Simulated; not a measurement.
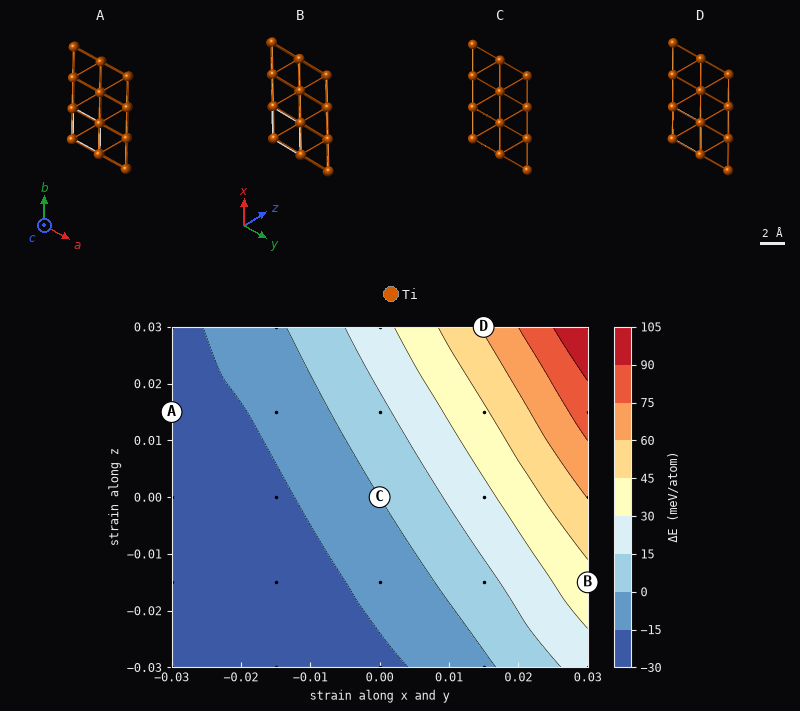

A scan of solid Ti (Im-3m): the cell is strained equally along x and y and separately along z, with the atoms kept at their fractional coordinates. x, y and z are the Cartesian axes of the input. The map is interpolated between the computed points (dots). The lettered frames are marked on it. The picture is a ball-and-stick view of the cell of the calculation, repeated 2 × 3 × 2 with one cell outlined, seen along the c axis.

All numbers below come from an electronic-structure code, DFT PBEsol, scalar-relativistic, plane waves, PAW. Set-up: plane-wave cutoff 420 eV; k-point mesh 20 × 20 × 20; occupations gaussian; smearing width 0.15 eV; no spin polarisation. Energies (free energies at the smearing named) are counted from the cell as listed in its source, which wasn't relaxed.

> Describe the energy landscape.

In pairs of (strain along x and y; strain along z): the lowest computed point lies at (−0.030, 0.000) (−25.1 meV/atom), the highest at (0.030, 0.030) (104.9 meV/atom). It lies on the edge of the grid, so the true minimum may be outside the range scanned. The pressure runs from −13.4 GPa at (0.030, 0.030) to 3.0 GPa at (−0.030, −0.030). The frames lie at A (−0.030, 0.015): −23.8 meV/atom, B (0.030, −0.015): 40.0 meV/atom, C (0.000, 0.000): 0.0 meV/atom, D (0.015, 0.030): 61.4 meV/atom.

Cost: 25 of the runs behind this (PBEsol single point) needed 0.88 to 5.2 s of wall time each (median 2 s), on one thread of AMD EPYC 9R45 (Zen 5) or Intel Xeon Platinum 8259CL (Skylake/Cascade Lake). Launch command: `dft run input.yaml --threads 1 --pin off --max-ram 2560MiB --backend cpu --events-out ev --progress --plain --runs-dir out`. The hosts were shared with other jobs. The program was a development build.
